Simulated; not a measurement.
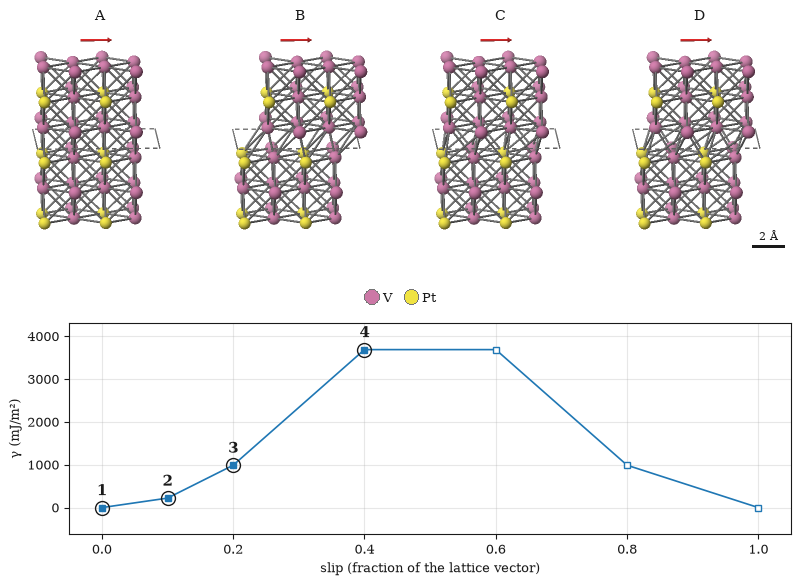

A crystal of V3Pt (Pm-3m): the crystal above a cut along the (1 0 0) plane of the conventional cell (between a plane of Pt/V below and one of V above, 1.92 Å apart) is slid rigidly by fractions of an in-plane lattice vector 3.83 Å long (a generalised stacking fault). One cut stands in each cell, which starts 11.5 Å high; nothing is relaxed, and the dashed outline marks the cut, the arrow on top the direction of slip. The frames are shuffled; the numbered points of the plot belong to them. Hollow markers are points alike by symmetry, not computed again. A ball-and-stick model of the layers on both sides of the cut, seen from the side, nearly along the cut plane.

Theory: DFT PBE, scalar-relativistic, plane waves, PAW. Set-up: plane-wave cutoff 420 eV; k-point mesh 12 × 12 × 4; occupations gaussian; smearing width 0.15 eV; no spin polarisation. Energies (free energies at the smearing named) are counted from the relaxed crystal.

> Match the frames to the points.

Point 1 is frame A (the slip 0.00, 0 mJ/m²); 2 is frame C (the slip 0.10, 222 mJ/m²); 3 is frame D (the slip 0.20, 989 mJ/m²); 4 is frame B (the slip 0.40, 3690 mJ/m²). The curve starts and ends at zero, since a full lattice vector restores the crystal. Its highest computed point is 3690 mJ/m² at slip 0.40 and 0.60. The points are too sparse to place its extrema closely. Relaxation across the fault would lower the values.

Run times: 4 of the runs behind this (PBE single point; inputs of 12 atoms) took 56 s to 3.1 min of wall time each, on 2 threads of Arm Neoverse V1. Launch command: `dft run input.yaml --threads 2 --pin off --max-ram 5120MiB --backend cpu --events-out ev --progress --plain --runs-dir out`. The hosts were shared with other jobs. The program was a development build.
